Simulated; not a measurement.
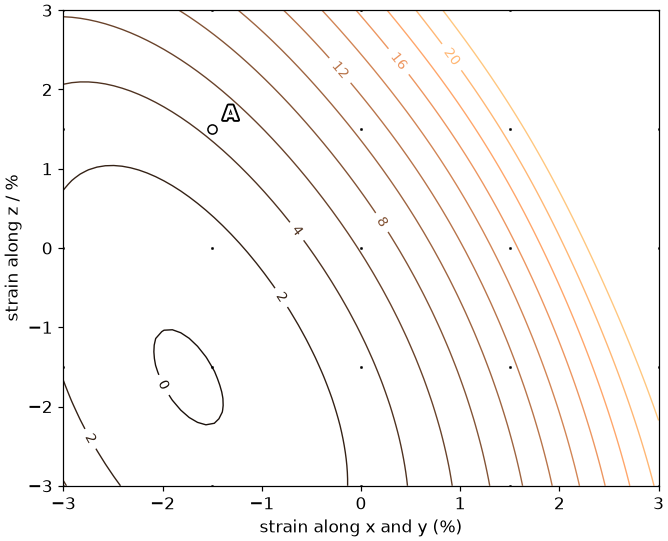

TlCl (Pm-3m, No. 221; 2 atoms in the cell). The cell is strained homogeneously, by one strain along x and y and another along z, with fractional coordinates fixed (x, y and z along the cube axes). First axis: strain along x and y. Second axis: strain along z. The scan uses a 5 × 5 grid. Points are written as (first, second). All energies are given in meV/atom relative to the lowest grid point. The reference cell is the one listed in the database, not relaxed at this level. Theory: DFT PBEsol, scalar-relativistic, plane waves, PAW. Settings: cutoff 420 eV, k-mesh 8×8×8, gaussian smearing 0.05 eV, no spin polarisation.

In the figure: contour lines labelled in meV/atom (none above 22), dots at the grid points, the point A. Between grid points the surface is interpolated.

> Which way does the force act at A, and how strong is it?

A, at (−1.5 %, 1.5 %), is not a stationary point. The computed force is 2.6 meV/atom for each 1 % towards smaller values of strain along x and y and 2.6 meV/atom for each 1 % towards smaller values of strain along z.
